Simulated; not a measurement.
## MgO: one change and its effect

System: MgO (2 atoms in the cell).
Method of the first run: DFT PBEsol, scalar-relativistic, plane waves, PAW, no spin polarisation.

The structure derives from an entry of the Crystallography Open Database. Text and figures count atoms from 1; the logs count them from 0 in places.

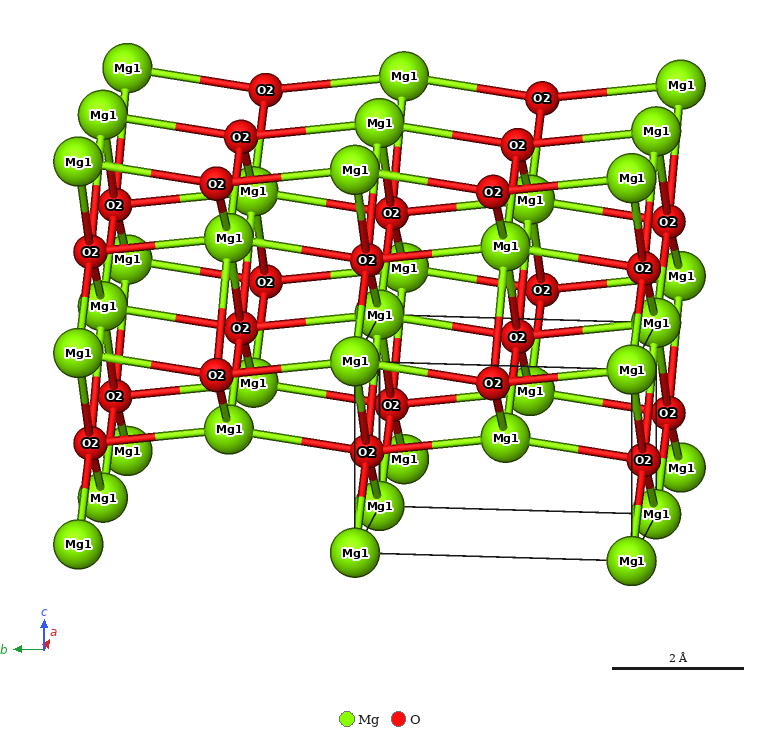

Figure 1. The structure (ball-and-stick view of the cell 2 times as large as that of the calculation, set on its symmetry axes, repeated 2 × 2 × 2, seen at an oblique angle; atoms are numbered from 1 in the order of the input). An atom can appear more than once, as a periodic image. Near neighbours in the periodic cell (some may lie outside the picture): Mg has 6 O at 1.95 to 2.34 Å; O has 6 Mg at 1.95 to 2.34 Å.

## Input, the first run
```yaml
crystal:
  lattice:
    - [0.0, 2.13515, 2.13515]
    - [2.13515, 0.0, 2.13515]
    - [2.13515, 2.13515, 0.0]
  atoms:
    - { symbol: Mg, position: [0.0, 0.0, 0.0] }
    - { symbol: O, position: [0.5, 0.5, 0.4063297661] }
basis:
  ecutwfc: 420
kpoints:
  mp_grid: { grid: [10, 10, 10] }
hamiltonian:
  xc: pbesol
scf:
  occupations: { method: gaussian, width: 0.05 }
output:
  forces: true
  stress: true
  eigenvalues: true
```

Launched with:
```bash
dft run input.yaml --threads 1 --pin off --max-ram 2560MiB --backend cpu --events-out ev --progress --plain --runs-dir out
```

Hardware: 1 thread of Arm Neoverse V1, 24 GiB of memory available, shared host.

## Output, shortened to warnings, some set-up lines, iterations and results (the first run)
```
Basis set: ecut = 420 eV, 339 PW (Γ), exchange–correlation on 48×48×48 points (8 copies of the dense FFT grid, shifted against one another)
Symmetry: 4 space group operations
k-points: 171 of 1000 (time reversal used)
Initial density: superposition of atomic densities (neutral atoms: chi_scale 0, normalization atom), corrected by the library's trained network
[...]
SCF iter   1: F=—  HF=-2475.680912 eV  |F-HF|=—  |Δ(HF+E_count)|=         —  Δρ=1.46e-2  dr2=3.34e-2  ethr=1.77e-3  ⟨swp⟩=5.5  Hψ=11970  notcnv=0
SCF iter   2: F=—  HF=-2475.672049 eV  |F-HF|=—  |Δ(HF+E_count)|=   8.86e-3  Δρ=4.02e-3  dr2=3.14e-3  ethr=2.09e-4  ⟨swp⟩=2.0  Hψ=4064  notcnv=0
SCF iter   3: F=—  HF=-2475.671257 eV  |F-HF|=—  |Δ(HF+E_count)|=   7.91e-4  Δρ=6.22e-4  dr2=4.52e-5  ethr=1.96e-5  ⟨swp⟩=2.0  Hψ=2626  notcnv=0
SCF iter   4: F=—  HF=-2475.671250 eV  |F-HF|=—  |Δ(HF+E_count)|=   6.76e-6  Δρ=4.87e-5  dr2=2.53e-7  ethr=2.82e-7  ⟨swp⟩=1.8  Hψ=2413  notcnv=0
SCF iter   5: F=-2475.671250 eV  HF=-2475.671250 eV  |F-HF|=3.04e-9  |Δ(HF+E_count)|=   8.58e-8  Δρ=7.99e-6  dr2=5.41e-9  ethr=1.58e-9  ⟨swp⟩=2.0  Hψ=3420  notcnv=0
SCF iter   6: F=-2475.671250 eV  HF=-2475.671250 eV  |F-HF|=1.26e-10  |Δ(HF+E_count)|=   4.35e-9  Δρ=1.47e-6  dr2=1.82e-10  ethr=3.38e-11  ⟨swp⟩=2.1  Hψ=6578  notcnv=0
SCF 1 converged in 6 iterations: F = -2475.671250 eV  dr2 = 1.82e-10
SCF converged after 6 iterations
Free energy (F): -2475.671250 eV
Harris-Foulkes:  -2475.671250 eV  (|F-HF|=1.26e-10)
Internal energy: -2475.671250 eV  (E = F + TS)
E sigma→0 (E₀):  -2475.671250 eV
Fermi energy:    9.567710 eV
--- Per-component energies (eV) ---
  E_band       = -300.218858
  E_kinetic    = 254.569312
  E_local      = -1642.106872  (includes V_loc(G=0)·N_el)
  E_nonlocal   = 143.837410
  E_hartree    = 569.135901
  E_xc         = -103.711932
  E_vxc        = -133.618390  (∫ρ·V_xc dr)
  E_paw        = -433.038315  (= ΣΔE_a)
  E_vpaw       = -61.174517  (= ΣTr[D̂ρ^β])
  E_aug_tail   = 0.002422  (compensation charges beyond the density's cutoff)
  E_ewald      = -1264.453327
  E_core_change = 0.094150  (= ΣΔE_core)
  E_smearing   = -0.000000  (= −TS)
  E_closure    = 0.000000  (closes the sum)
  Σ components = -2475.671250   (vs F -2475.671250, Δ=0.00e0)
--- Forces (eV/Å), atoms counted from 1 ---
  atom   1  Mg    -0.98456469    -0.98456469     0.00000000
  atom   2  O      0.98456532     0.98456532     0.00000000
  max |Σ_I F_I| component: 6.31e-7 eV/Å
--- Stress (GPa, compression-positive) ---
        4.830176      -2.148920      -0.000000
       -2.148920       4.830176       0.000000
        0.000000       0.000000      -7.008853
  P = ⅓ Tr σ = 0.8838 GPa (8.838 kbar)
```

The second run used a changed input.

## The two runs side by side

```tsv
quantity	the first run	the second run
outcome	converged	converged
free energy per atom (eV)	−1237.8356	−1237.8781
gap on the mesh (eV)	4.22	4.24
pressure (GPa)	0.88	−2.25
largest force (eV/Å)	1.392	1.152
SCF iterations	6	6
irreducible k-points	171	102
plane waves at Γ	339	339
wall time (shared host)	4.1 s	2.5 s
```

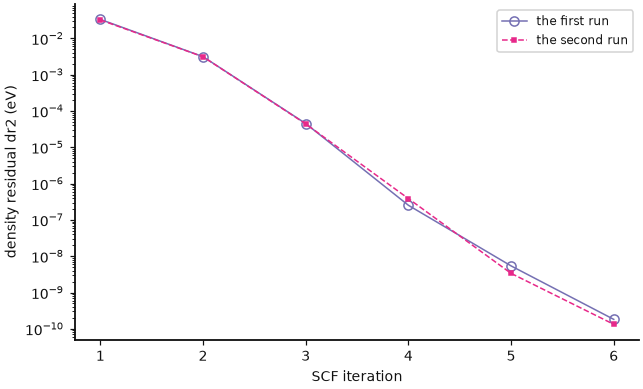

Figure 2. Convergence of the two runs: density residual dr2 against the SCF iteration. The first run takes 6 iterations in all, and the second run takes 6.

Which change of the input explains these differences?

The change (lines with − go, lines with + come):
```diff
-    - { symbol: O, position: [0.5, 0.5, 0.4063297661] }
+    - { symbol: O, position: [0.546835117, 0.453164883, 0.453164883] }
```

With the same functional and potentials, the second run lies 42.5 meV per atom lower. The pressure goes from 0.88 to −2.25 GPa. The largest force goes from 1.392 to 1.152 eV/Å. The number of SCF iterations is the same. The irreducible k-points go from 171 to 102. On the same kind of shared host the second run took about 0.61 times as long.

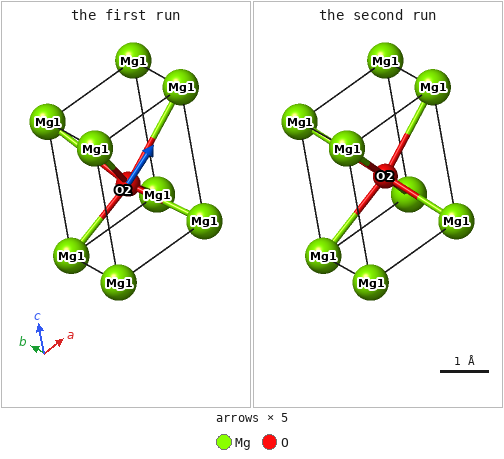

Figure 3. The two input geometries at one scale (ball-and-stick view of the cell of the calculation, seen slightly off an axis). The blue arrows on the first give the shifts of the atoms relative to the cell, magnified 5 times. The atom that moves furthest is O2 (0.20 Å). Mg stays in place. The lattice vectors keep their values. Among the contacts that change: Mg1–O2 2.344 → 2.144 Å.

## Output, shortened to warnings, some set-up lines, iterations and results (the second run)
```
Basis set: ecut = 420 eV, 339 PW (Γ), exchange–correlation on 48×48×48 points (8 copies of the dense FFT grid, shifted against one another)
Symmetry: 8 space group operations
k-points: 102 of 1000 (time reversal used)
Initial density: superposition of atomic densities (neutral atoms: chi_scale 0, normalization atom), corrected by the library's trained network
[...]
SCF iter   1: F=—  HF=-2475.765542 eV  |F-HF|=—  |Δ(HF+E_count)|=         —  Δρ=1.44e-2  dr2=3.23e-2  ethr=1.77e-3  ⟨swp⟩=5.5  Hψ=7032  notcnv=0
SCF iter   2: F=—  HF=-2475.756965 eV  |F-HF|=—  |Δ(HF+E_count)|=   8.58e-3  Δρ=4.00e-3  dr2=3.12e-3  ethr=2.02e-4  ⟨swp⟩=2.0  Hψ=2444  notcnv=0
SCF iter   3: F=—  HF=-2475.756182 eV  |F-HF|=—  |Δ(HF+E_count)|=   7.83e-4  Δρ=6.21e-4  dr2=4.42e-5  ethr=1.95e-5  ⟨swp⟩=2.0  Hψ=1582  notcnv=0
SCF iter   4: F=—  HF=-2475.756175 eV  |F-HF|=—  |Δ(HF+E_count)|=   7.00e-6  Δρ=5.39e-5  dr2=3.87e-7  ethr=2.76e-7  ⟨swp⟩=1.6  Hψ=1394  notcnv=0
SCF iter   5: F=-2475.756175 eV  HF=-2475.756175 eV  |F-HF|=2.94e-9  |Δ(HF+E_count)|=   9.74e-8  Δρ=6.70e-6  dr2=3.37e-9  ethr=2.42e-9  ⟨swp⟩=2.0  Hψ=1577  notcnv=0
SCF iter   6: F=-2475.756175 eV  HF=-2475.756175 eV  |F-HF|=7.00e-11  |Δ(HF+E_count)|=   4.00e-9  Δρ=1.20e-6  dr2=1.33e-10  ethr=2.11e-11  ⟨swp⟩=2.0  Hψ=3863  notcnv=0
SCF 1 converged in 6 iterations: F = -2475.756175 eV  dr2 = 1.33e-10
SCF converged after 6 iterations
Free energy (F): -2475.756175 eV
Harris-Foulkes:  -2475.756175 eV  (|F-HF|=7.00e-11)
Internal energy: -2475.756175 eV  (E = F + TS)
E sigma→0 (E₀):  -2475.756175 eV
Fermi energy:    9.599663 eV
--- Per-component energies (eV) ---
  E_band       = -300.383343
  E_kinetic    = 254.205894
  E_local      = -1634.785757  (includes V_loc(G=0)·N_el)
  E_nonlocal   = 143.760599
  E_hartree    = 565.640884
  E_xc         = -103.617470
  E_vxc        = -133.494106  (∫ρ·V_xc dr)
  E_paw        = -433.096843  (= ΣΔE_a)
  E_vpaw       = -61.354065  (= ΣTr[D̂ρ^β])
  E_aug_tail   = 0.002435  (compensation charges beyond the density's cutoff)
  E_ewald      = -1267.960066
  E_core_change = 0.094150  (= ΣΔE_core)
  E_smearing   = -0.000000  (= −TS)
  E_closure    = -0.000000  (closes the sum)
  Σ components = -2475.756175   (vs F -2475.756175, Δ=0.00e0)
--- Forces (eV/Å), atoms counted from 1 ---
  atom   1  Mg    -1.15247733    -0.00000000     0.00000000
  atom   2  O      1.15247780    -0.00000000     0.00000000
  max |Σ_I F_I| component: 4.62e-7 eV/Å
--- Stress (GPa, compression-positive) ---
        6.084781       0.000000       0.000000
        0.000000      -6.417813       0.000000
        0.000000       0.000000      -6.417813
  P = ⅓ Tr σ = -2.2503 GPa (-22.503 kbar)
```
